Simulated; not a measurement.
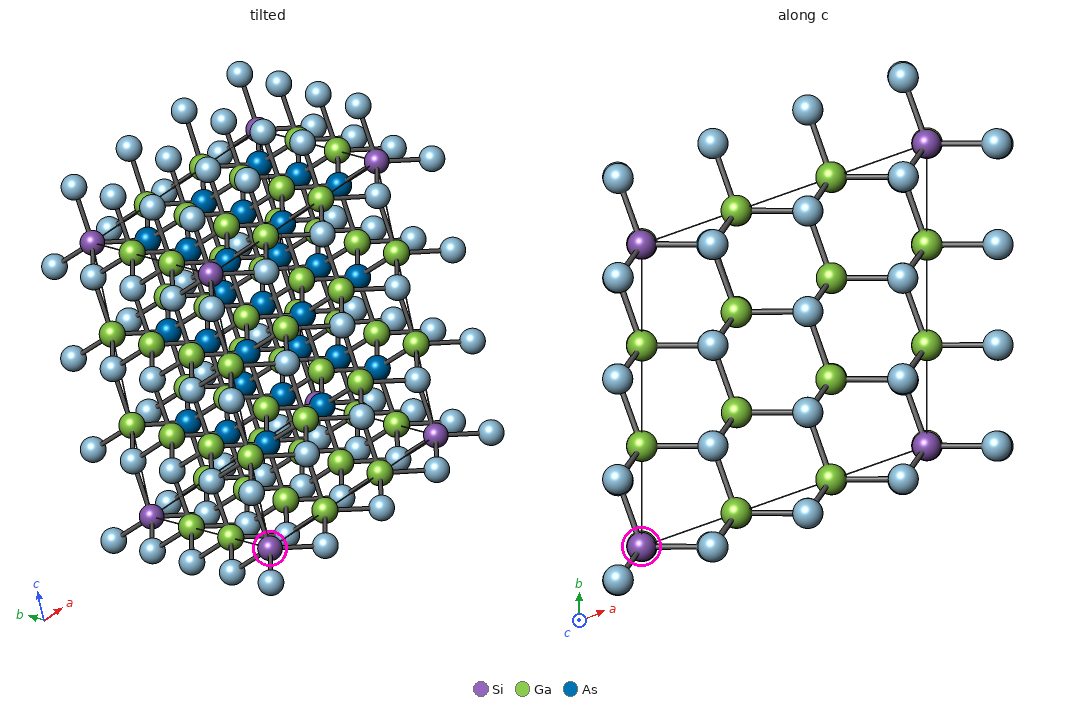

The crystal in a ball-and-stick representation, seen slightly off an axis and along the c axis. The wireframe shows the simulation cell. Outside the box, the atoms bonded to those within are drawn, in fainter colours.

Bond cut-offs: As–Ga up to 3.05 Å, As–Si up to 2.67 Å (cut-off distances).

The composition is Ga26SiAs27.

Describe the environment of the Ga atoms.

Four As in a tetrahedral arrangement.

Give the element and the coordination of the marked atom.

It is the only silicon atom in the cell, bonded to four As in a tetrahedral arrangement.

Is the bonded network molecular, chain-like, layered or three-dimensional?

The bonds build a three-dimensional framework.

Its origin is a structure listed in the Materials Project, repeated into a supercell with a point defect put in. The atoms were relaxed in a fixed cell with the program, DFT LDA, scalar-relativistic, plane waves, PAW.

Time and hardware: the LDA relaxation behind this (54 atoms in its input) took 22 min of wall time on 8 threads of Intel Xeon at 2.5 GHz (Skylake/Cascade Lake), with a peak memory of 15 GiB. The host was shared, and the program was a development build.
